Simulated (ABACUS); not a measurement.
**HfTe2: single-point calculation at one volume of an equation of state (part 2 of 2)**

Continued. System: HfTe2 (P-3m1, 3 atoms in the cell). Method: Kohn-Sham DFT of a periodic cell, PBE, PseudoDojo NC SR 0.4.1 PBE standard, no spin polarisation (ABACUS 3.10.1); cutoff 1129.27 eV, 8×8×4 k-mesh, fermi-dirac of 0.05 eV. The structure derives from a Materials Project entry. It belongs to a series of runs on one base structure; here: volume scaled by 1.06.

Geometry of the input (Å; fractional positions):
```
4.0707  0.0000  0.0000
-2.0354  3.5253  0.0000
0.0000  0.0000  7.1703
Hf 0.0000  0.0000  0.0000
Te 0.6667  0.3333  0.7527
Te 0.3333  0.6667  0.2473
```

**Output, continued**
```
----------------------------------------------------------
 E_KohnSham     -532.4093988503      -7243.8014931191
 E_Harris       -532.3308862036      -7242.7332737584
 E_Fermi        0.6196186426         8.4303441266
----------------------------------------------------------

 PW ALGORITHM --------------- ION=   1  ELEC=   2--------------------------------

 Density error is 0.120376156705
                          Error Threshold = 0.000251639143009
----------------------------------------------------------
     Energy           Rydberg                 eV
----------------------------------------------------------
 E_KohnSham     -532.4154265217      -7243.8835037955
 E_Harris       -531.5667490382      -7232.3366542549
 E_Fermi        0.5970573252         8.1233816552
----------------------------------------------------------

 PW ALGORITHM --------------- ION=   1  ELEC=   3--------------------------------

 Density error is 0.0141194792109
                          Error Threshold = 0.000251639143009
----------------------------------------------------------
     Energy           Rydberg                 eV
----------------------------------------------------------
 E_KohnSham     -532.4397457080      -7244.2143833001
 E_Harris       -532.6792330891      -7247.4727762820
 E_Fermi        0.6226649965         8.4717918977
----------------------------------------------------------

 PW ALGORITHM --------------- ION=   1  ELEC=   4--------------------------------

 Density error is 9.60399391911e-05
                          Error Threshold = 3.20897254793e-05
----------------------------------------------------------
     Energy           Rydberg                 eV
----------------------------------------------------------
 E_KohnSham     -532.4417453746      -7244.2415901596
 E_Harris       -532.3966507896      -7243.6280468543
 E_Fermi        0.6190534088         8.4226537267
----------------------------------------------------------

 PW ALGORITHM --------------- ION=   1  ELEC=   5--------------------------------

 Density error is 1.11160700008e-05
                          Error Threshold = 2.18272589071e-07
----------------------------------------------------------
     Energy           Rydberg                 eV
----------------------------------------------------------
 E_KohnSham     -532.4417776191      -7244.2420288681
 E_Harris       -532.4170819180      -7243.9060266181
 E_Fermi        0.6195506092         8.4294184848
----------------------------------------------------------

 PW ALGORITHM --------------- ION=   1  ELEC=   6--------------------------------

 Density error is 1.58348836995e-06
                          Error Threshold = 2.52637954565e-08
----------------------------------------------------------
     Energy           Rydberg                 eV
----------------------------------------------------------
 E_KohnSham     -532.4417803339      -7244.2420658047
 E_Harris       -532.4474320544      -7244.3189614078
 E_Fermi        0.6198780358         8.4338733522
----------------------------------------------------------

 PW ALGORITHM --------------- ION=   1  ELEC=   7--------------------------------

 Density error is 8.33639929977e-08
                          Error Threshold = 3.59883720444e-09
----------------------------------------------------------
     Energy           Rydberg                 eV
----------------------------------------------------------
 E_KohnSham     -532.4417806326      -7244.2420698691
 E_Harris       -532.4412819740      -7244.2352852705
 E_Fermi        0.6198424788         8.4333895747
----------------------------------------------------------

 PW ALGORITHM --------------- ION=   1  ELEC=   8--------------------------------

 Density error is 3.56988520015e-09
                          Error Threshold = 1.89463620449e-10
----------------------------------------------------------
     Energy           Rydberg                 eV
----------------------------------------------------------
 E_KohnSham     -532.4417806683      -7244.2420703555
 E_KS(sigma->0) -532.4415318856      -7244.2386854928
 E_Harris       -532.4411623876      -7244.2336582145
 E_band         -55.0034861669       -748.3608217346
 E_one_elec     -263.1069339780      -3579.7534854106
 E_Hartree      143.2132010109       1948.5155625675
 E_xc           -126.9254029267      -1726.9087007486
 E_Ewald        -285.6221472091      -3886.0886770384
 E_entropy(-TS) -0.0004975655        -0.0067697254
 E_descf        0.0000000000         0.0000000000
 E_exx          0.0000000000         0.0000000000
 E_Fermi        0.6198516747         8.4335146910
----------------------------------------------------------

 charge density convergence is achieved
 final etot is -7244.2420704 eV
 EFERMI = 8.433514691 eV

 STATE ENERGY(eV) AND OCCUPATIONS    NSPIN == 1
 1/9 kpoint (Cartesian) = 0.0000 0.0000 0.0000 (8943 pws)
       1       -54.8732     0.00781250
       2       -27.9885     0.00781250
       3       -27.9885     0.00781250
       4       -27.9863     0.00781250
       5       -27.9863     0.00781250
       6       -27.9691     0.00781250
       7       -27.9691     0.00781250
       8       -27.9684     0.00781250
       9       -27.9684     0.00781250
      10       -27.9587     0.00781250
      11       -27.9579     0.00781250
      12       -23.4021     0.00781250
      13       -23.4021     0.00781250
      14       -23.3967     0.00781250
      15       -3.41111     0.00781250
      16       -2.28930     0.00781250
      17        3.69937     0.00781250
      18        6.29142     0.00781250
      19        6.29142     0.00781250
      20        8.10045     0.00780252
      21        8.57425    0.000441713
      22        8.57425    0.000441713
      23        9.26005    5.17102e-10
      24        9.26223    4.95092e-10
      25        9.26223    4.95092e-10
      26        12.1093    9.24047e-35
      27        12.1151    8.22783e-35

 2/9 kpoint (Cartesian) = -0.030707 0.017729 0.0000 (8847 pws)
       1       -54.8730      0.0468750
       2       -27.9882      0.0468750
       3       -27.9880      0.0468750
       4       -27.9866      0.0468750
       5       -27.9858      0.0468750
       6       -27.9696      0.0468750
       7       -27.9694      0.0468750
       8       -27.9683      0.0468750
       9       -27.9682      0.0468750
      10       -27.9584      0.0468750
      11       -27.9577      0.0468750
      12       -23.4096      0.0468750
      13       -23.4037      0.0468750
      14       -23.3946      0.0468750
      15       -3.27132      0.0468750
      16       -2.25296      0.0468750
      17        3.88199      0.0468750
      18        5.95101      0.0468750
      19        6.33227      0.0468750
      20        7.31049      0.0468750
      21        8.02703      0.0468612
      22        8.10061      0.0468149
      23        9.13587    3.71842e-08
      24        9.75011    1.71831e-13
      25        9.78178    9.12105e-14
      26        11.6784    3.06059e-30
      27        12.0538    1.68238e-33

 3/9 kpoint (Cartesian) = -0.061414 0.035458 0.0000 (8865 pws)
       1       -54.8727      0.0468750
       2       -27.9876      0.0468750
       3       -27.9871      0.0468750
       4       -27.9868      0.0468750
       5       -27.9847      0.0468750
       6       -27.9702      0.0468750
       7       -27.9699      0.0468750
       8       -27.9685      0.0468750
       9       -27.9679      0.0468750
      10       -27.9578      0.0468750
      11       -27.9571      0.0468750
      12       -23.4275      0.0468750
      13       -23.4076      0.0468750
      14       -23.3894      0.0468750
      15       -2.89563      0.0468750
      16       -2.16403      0.0468750
      17        4.34680      0.0468750
      18        5.36103      0.0468750
      19        5.76686      0.0468750
      20        6.38552      0.0468750
      21        7.44519      0.0468750
      22        7.59001      0.0468750
      23        8.83955    1.39325e-05
      24        10.2113    1.69392e-17
      25        10.2379    9.96801e-18
      26        11.9823    7.01976e-33
      27        12.1910    1.08194e-34

 4/9 kpoint (Cartesian) = -0.092122 0.053186 0.0000 (8878 pws)
       1       -54.8724      0.0468750
       2       -27.9883      0.0468750
       3       -27.9864      0.0468750
       4       -27.9857      0.0468750
       5       -27.9837      0.0468750
       6       -27.9703      0.0468750
       7       -27.9702      0.0468750
       8       -27.9691      0.0468750
       9       -27.9677      0.0468750
      10       -27.9571      0.0468750
      11       -27.9565      0.0468750
      12       -23.4454      0.0468750
      13       -23.4114      0.0468750
      14       -23.3843      0.0468750
      15       -2.43613      0.0468750
      16       -2.08064      0.0468750
      17        4.07939      0.0468750
      18        5.17138      0.0468750
      19        5.36700      0.0468750
      20        6.33413      0.0468750
      21        6.76478      0.0468750
      22        7.17452      0.0468750
      23        8.61404     0.00123411
      24        10.4711    9.38546e-20
      25        10.6291    3.98475e-21
      26        11.8292    1.49982e-31
      27        12.5084    1.89223e-37

 5/9 kpoint (Cartesian) = 0.12283 0.21275 0.0000 (8860 pws)
       1       -54.8723      0.0234375
       2       -27.9886      0.0234375
       3       -27.9860      0.0234375
       4       -27.9853      0.0234375
       5       -27.9832      0.0234375
       6       -27.9702      0.0234375
       7       -27.9701      0.0234375
       8       -27.9696      0.0234375
       9       -27.9676      0.0234375
      10       -27.9568      0.0234375
      11       -27.9563      0.0234375
      12       -23.4527      0.0234375
      13       -23.4130      0.0234375
      14       -23.3821      0.0234375
      15       -2.18321      0.0234375
      16       -2.07418      0.0234375
      17        3.63279      0.0234375
      18        5.09417      0.0234375
      19        5.92185      0.0234375
      20        6.16726      0.0234375
      21        6.27732      0.0234375
      22        7.12034      0.0234375
      23        8.53520     0.00271208
      24        10.5639    7.34139e-21
      25        10.5787    5.45476e-21
      26        11.6825    1.41072e-30
      27        12.6508    5.48820e-39

 6/9 kpoint (Cartesian) = -0.030707 0.053186 0.0000 (8871 pws)
       1       -54.8728      0.0468750
       2       -27.9876      0.0468750
       3       -27.9875      0.0468750
       4       -27.9867      0.0468750
       5       -27.9852      0.0468750
       6       -27.9701      0.0468750
       7       -27.9697      0.0468750
       8       -27.9682      0.0468750
       9       -27.9681      0.0468750
      10       -27.9580      0.0468750
      11       -27.9573      0.0468750
      12       -23.4214      0.0468750
      13       -23.4074      0.0468750
      14       -23.3909      0.0468750
      15       -3.01266      0.0468750
      16       -2.18993      0.0468750
      17        4.21898      0.0468750
      18        5.56390      0.0468750
      19        6.13913      0.0468750
      20        6.40660      0.0468750
      21        7.23353      0.0468750
      22        7.86844      0.0468744
      23        9.22858    5.82247e-09
      24        9.89096    1.02737e-14
      25        10.2356    1.04219e-17
      26        11.6361    7.13560e-30
      27        12.1049    6.04742e-34

[... levels at 3 further k points ...]

------------------------------------------------------------------------------------------
 TOTAL-FORCE (eV/Angstrom)
------------------------------------------------------------------------------------------
                       Hf1         0.0000000000         0.0000000000         0.0000000000
                       Te1         0.0000000000         0.0000000000         0.3480438088
                       Te2         0.0000000000         0.0000000000        -0.3480438088
------------------------------------------------------------------------------------------

----------------------------------------------------------------
 TOTAL-STRESS (KBAR)
----------------------------------------------------------------
       -26.9943623122        -0.0000000004         0.0000000000
        -0.0000000004       -26.9943623110         0.0000000000
         0.0000000000         0.0000000000       -18.9213355747
----------------------------------------------------------------
 TOTAL-PRESSURE: -24.303353 KBAR

 --------------------------------------------
 !FINAL_ETOT_IS -7244.2420703555244472 eV
 --------------------------------------------
```

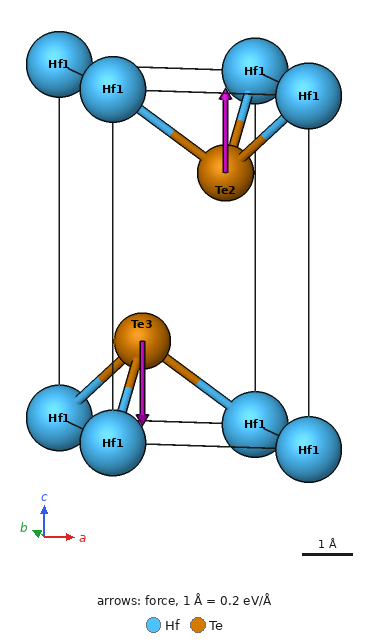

Figure 1. Forces on the atoms as pink arrows (ball-and-stick view of the cell of the calculation, seen slightly off an axis; atoms are numbered from 1 in the order of the input). The largest act on Te2, Te3 (0.35 eV/Å). The geometry is not a stationary point of this energy.

**Key numbers**

| quantity | value |
| --- | --- |
| outcome | converged |
| space group (tolerance 0.01 Å) | P-3m1 (164) |
| electrons treated | 44 |
| free energy | −7244.2421 eV |
| Fermi energy | 8.434 eV |
| gap on the k-point mesh | none (metallic) |
| pressure | −2.43 GPa |
| largest force (length of the vector) | 0.348 eV/Å |

**Remarks**

Spin–orbit coupling is left out, which matters for Hf.

Hardware: 4 MPI ranks of Intel Xeon Platinum 8488C (Sapphire Rapids). The host was shared with other jobs.
